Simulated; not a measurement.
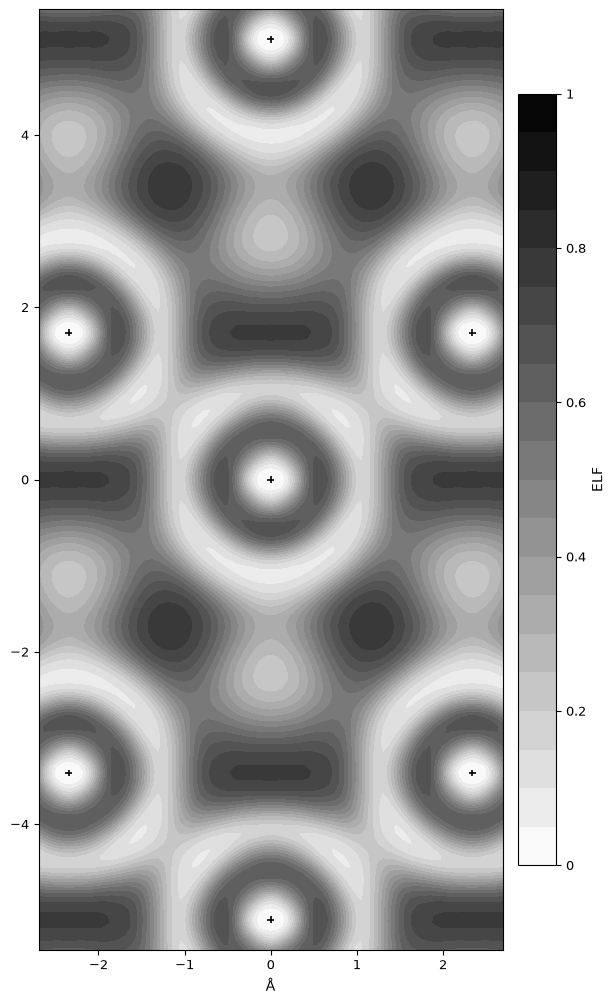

The electron localisation function on a plane through atoms (crosses mark nuclei in the plane).

Computed with an electronic-structure code, DFT r2SCAN, scalar-relativistic, plane waves, PAW.

Candidates:
A. Ti, a = 2.95 Å, b = 2.95 Å, c = 4.68 Å, α = 90.00°, β = 90.00°, γ = 120.00°. Space group P6₃/mmc; started from the hcp prototype; computed pressure about −2 GPa in this cell; computed without spin polarisation.
B. Sn2Ir, a = 6.34 Å, b = 6.34 Å, c = 6.34 Å, α = 90.00°, β = 90.00°, γ = 90.00°. Space group Fm-3m; started from the Sn2Ir prototype; computed without spin polarisation.

### Which candidate gave the map?

Candidate A: Ti on the (110) plane of the conventional cell, which holds Ti. Ti–Ti (2.90 Å): the ELF is about 0.20 at the midpoint: no shared electron pair shows on this line.

Cost: of two timed runs behind this (r2SCAN single point; inputs of 2 to 3 atoms), the shorter took 6.9 s of wall time and the longer 10 s, on 4 threads of Arm Neoverse V1. The hosts were shared with other jobs. The program was a development build.
